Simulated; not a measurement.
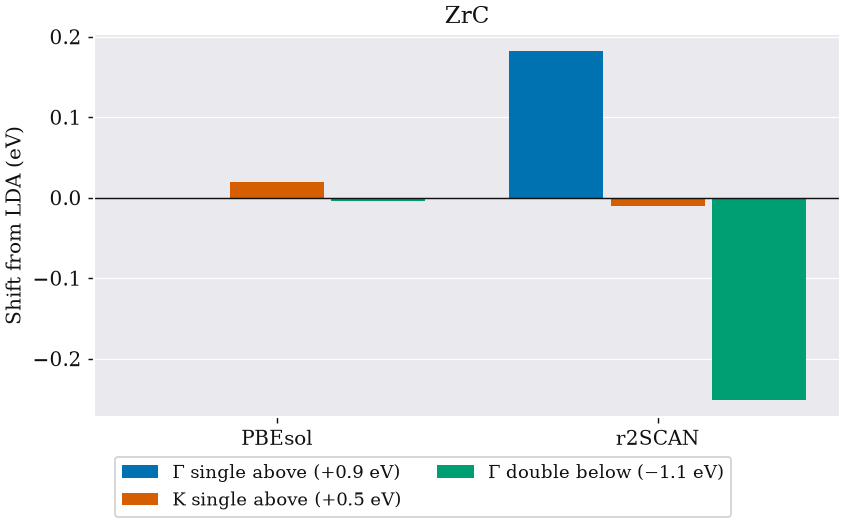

Levels near the Fermi level of NiAs-type ZrC, space group P6_3/mmc, 4 atoms in the cell (a = 3.391 Å, c = 5.290 Å (hexagonal axes)), a metal, by three methods on one cell, as shifts from LDA. Each level is counted from the Fermi level of its run and named by k point, degeneracy (spin aside) and side; the legend gives its LDA energy. The cell is at −12 GPa in LDA.

Which method departs most from LDA, and how?

r2SCAN: it moves Γ single above by +0.18 eV, K single above by −0.01 eV and Γ double below by −0.25 eV. At these levels the other method stays within 0.02 eV of LDA.

```csv
method,Γ single above (eV),K single above (eV),Γ double below (eV)
LDA,0.92,0.53,−1.08
PBEsol,0.92,0.55,−1.08
r2SCAN,1.10,0.52,−1.33
```

Settings. LDA: all-electron LAPW, 9×9×5 k mesh, Fermi-Dirac smearing of 0.05 eV. PBEsol: all-electron LAPW, 9×9×5 k mesh in the self-consistent step, Fermi-Dirac smearing of 0.05 eV. r2SCAN: all-electron LAPW, 9×9×5 k mesh, Fermi-Dirac smearing of 0.05 eV. No run carries moments or holds spin-orbit coupling.

The usual form of ZrC is rocksalt. The Fermi levels are those of this mesh and smearing.

Time and hardware: 3 timed runs behind this (inputs of 4 atoms) took 10 to 16 s of wall time each, on 2 threads of Arm Neoverse V1. Among them: LDA single point, 13 s; r2SCAN single point, 16 s. The times give a sense of scale, and aren't a controlled comparison. The hosts were shared with other jobs. The program was a development build.
